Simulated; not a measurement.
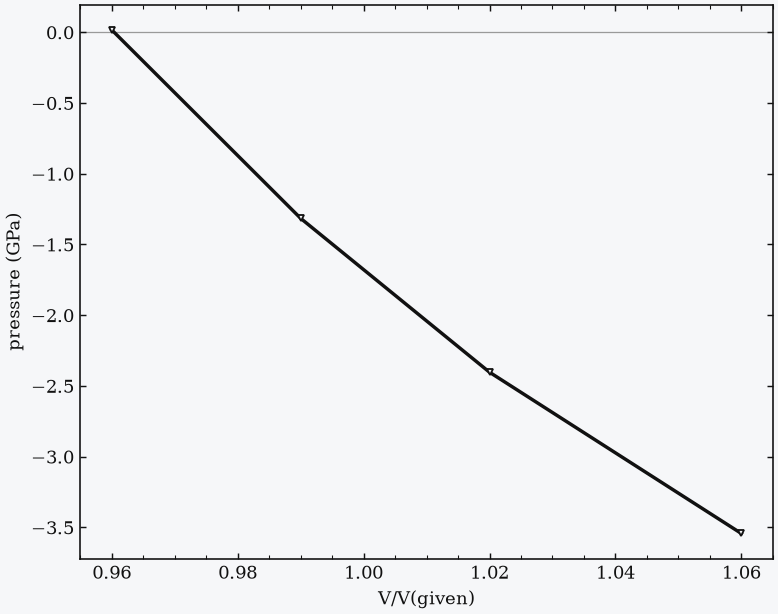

The plot gives the computed pressure against V/V(given) for AgI, space group Fm-3m (No. 225).

Cell as given: a = 4.290 Å, b = 4.290 Å, c = 4.290 Å, α = 60.00°, β = 60.00°, γ = 60.00°; 2 atoms.

Calculation: periodic Kohn-Sham DFT of a crystal at fixed atoms, scaled to the stated factor times the given cell; pressure positive in compression. Level: PBEsol.

```
       setting             value
        method  all-electron PAW
    relativity            scalar
        k mesh             8×8×8
   occupations       Fermi–Dirac
smearing width           0.01 eV
       nucleus          Gaussian
```

V(given) is 27.91 Å³/atom.

The numbers behind the figure:

```
V/V(given)  pressure (GPa)
      0.96           0.017
      0.99          -1.315
      1.02          -2.403
      1.06          -3.543
```

Limits of the calculation: no spin-orbit coupling on heavy atoms; small gap, it may come from the mesh.

Run times: 4 timed runs behind this (inputs of 2 atoms) needed 5 to 5.4 s of wall time each, on one thread of Arm Neoverse V2. The hosts were shared, so the times are rough. The program was a development build.
